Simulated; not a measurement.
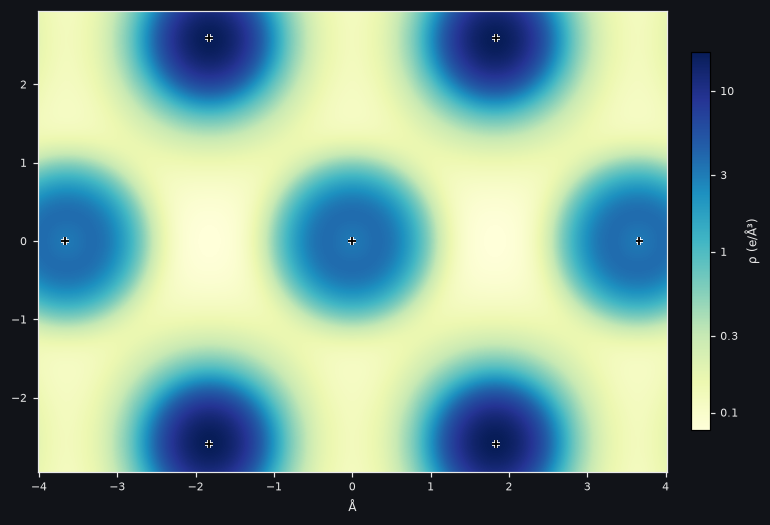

The valence pseudo-density on a plane through atoms (crosses mark nuclei in the plane).

All numbers below come from an electronic-structure code, DFT PBEsol, scalar-relativistic, plane waves, PAW.

Candidates:
A. Ag$_{7}$I$_{8}$ (cell with a defect), a = 9.12 Å, b = 9.12 Å, c = 9.12 Å, α = 119.98°, β = 119.98°, γ = 90.00°. Computed without spin polarisation.
B. YHg, a = 3.67 Å, b = 3.67 Å, c = 3.67 Å, α = 90.00°, β = 90.00°, γ = 90.00°. Space group Pm-3m; computed without spin polarisation.

> Which candidate gave the map?

Candidate B: YHg on the (011) plane of the conventional cell, which holds Y and Hg. Y–Hg (3.17 Å): ρ at the midpoint is about 0.17 e/Å³.

Of two timed runs behind this, the shorter took 8.8 s of wall time and the longer 82 s, on 2 to 4 threads of Intel Xeon 6975P-C (Granite Rapids) or Intel Xeon Platinum 8375C (Ice Lake). Shared hosts; development build.
